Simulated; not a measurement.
**A series of single points on Ca**

System: Ca (I4/mmm, 1 atom in the cell).
Method: DFT r2SCAN, scalar-relativistic, plane waves, PAW, no spin polarisation.

The 5 runs differ only in the geometry, by a strain of the cell at fixed fractional positions. Against run 3, the strain is εxx = η and εyy = η. The structure derives from an entry of the Crystallography Open Database.

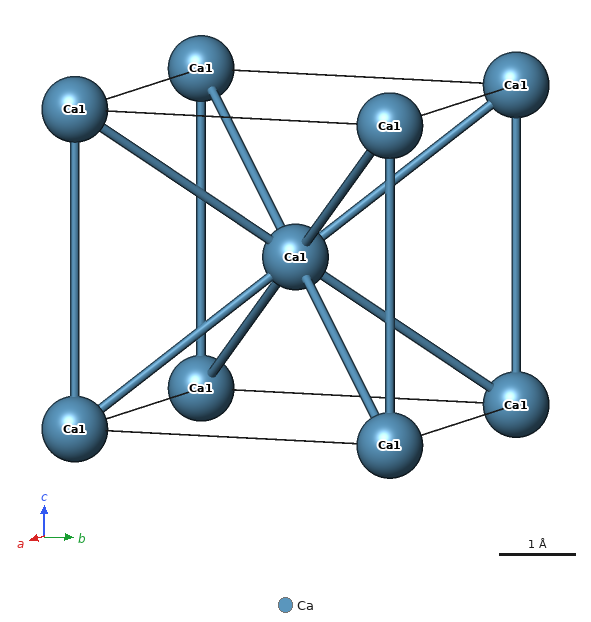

Figure 1. The structure of run 3 (ball-and-stick view of the cell 2 times as large as that of the calculation, set on its symmetry axes, seen slightly off an axis; atoms are numbered from 1 in the order of the input). An atom can appear more than once, as a periodic image.

**Input of run 3**
```yaml
crystal:
  lattice:
    - [-2.24, 2.24, 2.128]
    - [2.24, -2.24, 2.128]
    - [2.24, 2.24, -2.128]
  atoms:
    - { symbol: Ca, position: [0.0, 0.0, 0.0] }
basis:
  ecutwfc: 500
kpoints:
  mp_grid: { grid: [16, 16, 16] }
hamiltonian:
  xc: r2scan
scf:
  occupations: { method: gaussian, width: 0.15 }
output:
  forces: true
  stress: true
  eigenvalues: true
```

Command:
```bash
dft run input.yaml --threads 1 --pin off --max-ram 2560MiB --backend cpu --events-out ev --progress --plain --runs-dir out
```

Lattice vectors (Å) and fractional positions of run 3:
```
  -2.240000    2.240000    2.128000
   2.240000   -2.240000    2.128000
   2.240000    2.240000   -2.128000
Ca  0.000000  0.000000  0.000000
```

Run 4 differs from it as follows:
```diff
-    - [-2.24, 2.24, 2.128]
-    - [2.24, -2.24, 2.128]
-    - [2.24, 2.24, -2.128]
+    - [-2.296, 2.296, 2.128]
+    - [2.296, -2.296, 2.128]
+    - [2.296, 2.296, -2.128]
```

**Results, with one run withheld**

| run | strain parameter η (%) | free energy per atom, from the lowest run given (meV) | pressure (GPa) |
| --- | --- | --- | --- |
| 1 | −5.0000 | 32.20 | 2.37 |
| 2 | −2.5000 | 9.22 | 1.23 |
| 3 | 0.0000 | 0.00 | 0.23 |
| 4 | 2.5000 | ? | ? |
| 5 | 5.0000 | 19.28 | −1.32 |

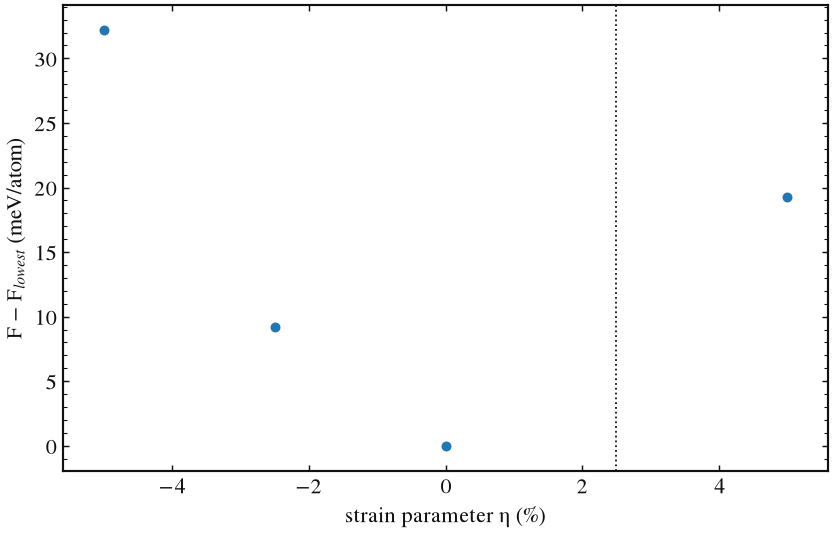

Figure 2. Free energy per atom of the runs given; the dotted line marks run 4.

Estimate the energy of run 4 from the others.

A quadratic polynomial in the coordinate, fitted to the 4 runs given, misses them by at most 0.26 meV per atom. With x = η + 0.6250, it reads F = 1.0099 − 2.5741 x + 1.0361 x² (meV per atom). At run 4 it gives 3.08 meV per atom, and the run itself gives 3.79. The fit has its minimum at η = 0.6172 %. The fit misses that run by 0.71 meV per atom.

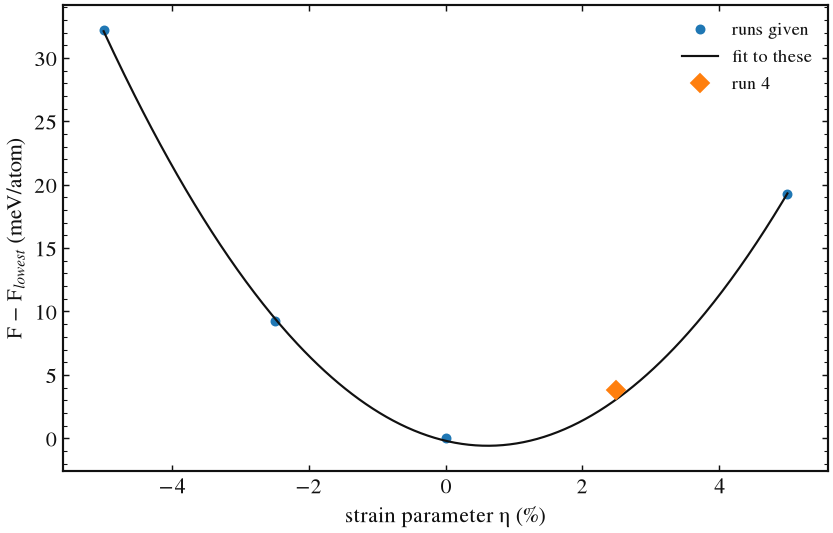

Figure 3. The fit and the withheld run.

**Output, shortened to warnings, some set-up lines, iterations and results (run 4)**
```
Basis set: ecut = 500 eV, 1131 PW (Γ), exchange–correlation on 120×120×120 points (64 copies of the dense FFT grid, shifted against one another)
Symmetry: 16 space group operations
k-points: 349 of 4096
Initial density: superposition of atomic densities (neutral atoms: chi_scale 0, normalization atom), corrected by the library's trained network
[...]
SCF iter   1: F=—  HF=-1821.647999 eV  |F-HF|=—  |Δ(HF+E_count)|=         —  Δρ=4.65e-3  dr2=1.11e-2  dr2_τ=1.03e-3  ethr=1.77e-3  ⟨swp⟩=5.6  Hψ=25120  notcnv=0
SCF iter   2: F=—  HF=-1821.662705 eV  |F-HF|=—  |Δ(HF+E_count)|=   1.47e-2  Δρ=2.48e-3  dr2=4.05e-3  dr2_τ=6.02e-5  ethr=1.11e-4  ⟨swp⟩=2.9  Hψ=8560  notcnv=0
SCF iter   3: F=—  HF=-1821.661978 eV  |F-HF|=—  |Δ(HF+E_count)|=   7.27e-4  Δρ=6.72e-4  dr2=3.92e-4  dr2_τ=1.61e-5  ethr=4.05e-5  ⟨swp⟩=2.4  Hψ=4939  notcnv=0
SCF iter   4: F=—  HF=-1821.661970 eV  |F-HF|=—  |Δ(HF+E_count)|=   7.60e-6  Δρ=1.32e-4  dr2=4.33e-6  dr2_τ=1.16e-6  ethr=3.92e-6  ⟨swp⟩=2.6  Hψ=4812  notcnv=0
SCF iter   5: F=—  HF=-1821.661976 eV  |F-HF|=—  |Δ(HF+E_count)|=   5.06e-6  Δρ=2.17e-5  dr2=1.34e-7  dr2_τ=3.55e-8  ethr=4.33e-8  ⟨swp⟩=2.0  Hψ=4911  notcnv=0
SCF iter   6: F=-1821.661976 eV  HF=-1821.661976 eV  |F-HF|=4.51e-9  |Δ(HF+E_count)|=   3.66e-7  Δρ=3.63e-6  dr2=4.83e-9  dr2_τ=5.73e-10  ethr=1.00e-9  ⟨swp⟩=5.1  Hψ=16885  …
SCF 1 converged in 6 iterations: F = -1821.661976 eV  dr2 = 4.83e-9
SCF converged after 6 iterations
Free energy (F): -1821.661976 eV
Harris-Foulkes:  -1821.661976 eV  (|F-HF|=4.51e-9)
Internal energy: -1821.647328 eV  (E = F + TS)
E sigma→0 (E₀):  -1821.654652 eV
Entropy (-TS):   -0.014648 eV (-14.648 meV/atom)
Fermi energy:    4.602121 eV
--- Per-component energies (eV) ---
  E_band       = -189.270428
  E_kinetic    = 274.484689
  E_local      = -864.727347  (includes V_loc(G=0)·N_el)
  E_nonlocal   = 63.066987
  E_hartree    = 289.169557
  E_xc         = -134.630582
  E_vxc        = -190.892858  (∫ρ·V_xc dr)
  E_paw        = -863.643923  (= ΣΔE_a)
  E_vpaw       = -61.116311  (= ΣTr[D̂ρ^β])
  E_aug_tail   = -0.000004  (compensation charges beyond the density's cutoff)
  E_vtau       = 11.576195  (kinetic-family band-sum trace: ∫τ·v_τ [+ j·A + Jᵃ·Aᵃ] dr)
  E_ewald      = -585.146040
  E_core_change = -0.220665  (= ΣΔE_core)
  E_smearing   = -0.014648  (= −TS)
  E_closure    = 0.000000  (closes the sum)
  Σ components = -1821.661976   (vs F -1821.661976, Δ=0.00e0)
--- Forces (eV/Å), atoms counted from 1 ---
  atom   1  Ca    -0.00000000    -0.00000000    -0.00000000
  max |Σ_I F_I| component: 3.08e-33 eV/Å
--- Stress (GPa, compression-positive) ---
       -0.723264      -0.000000       0.000000
       -0.000000      -0.723264       0.000000
        0.000000      -0.000000      -0.422468
  P = ⅓ Tr σ = -0.6230 GPa (-6.230 kbar)
```

Time and hardware: 5 timed runs behind this (r2SCAN single point) took 7.3 to 21 s of wall time each (median 17 s), on one thread of Arm Neoverse V1. The hosts were shared, and the program was a development build.
